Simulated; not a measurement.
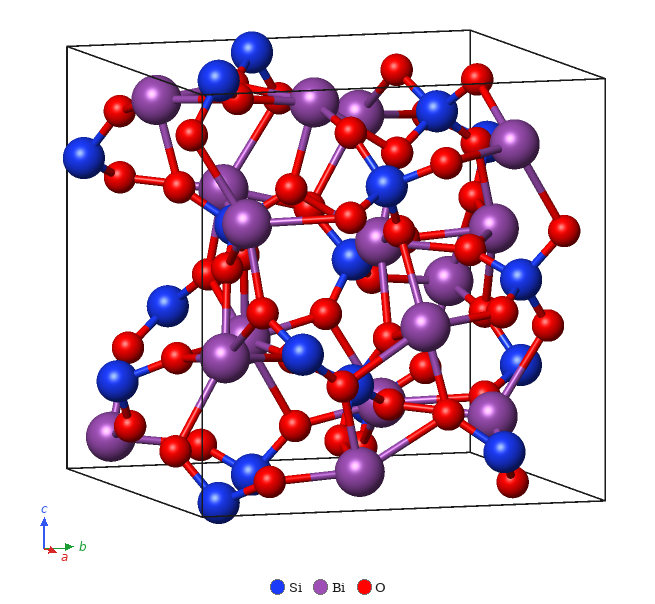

The figure gives a ball-and-stick picture of the atoms, viewed slightly off an axis. Thin lines show the conventional unit cell, with boundary atoms drawn in all their periodic places.

The composition is Si₃Bi₄O₁₂.

Q: What surrounds each O atom?

A: Each O has two Bi and one Si.

Q: What are the neighbours of Bi?

A: Six O.

Q: What is the topology of the bonding, in broad terms?

A: The bonds build a three-dimensional framework.

The cell started as a structure listed in the Materials Project. Earlier steps of the study may have refined or changed the cell and positions. It went into a calculation with the program.

At this level of theory the cell isn't at rest (compressed, at 5 GPa), so its distances can differ from those at equilibrium, the more so the softer the solid.

Cost: the run behind this (38 atoms in its input) took 64 s on one thread of Intel Xeon Platinum 8259CL (Skylake/Cascade Lake). The host was shared, so the time is rough. The program was a development build.
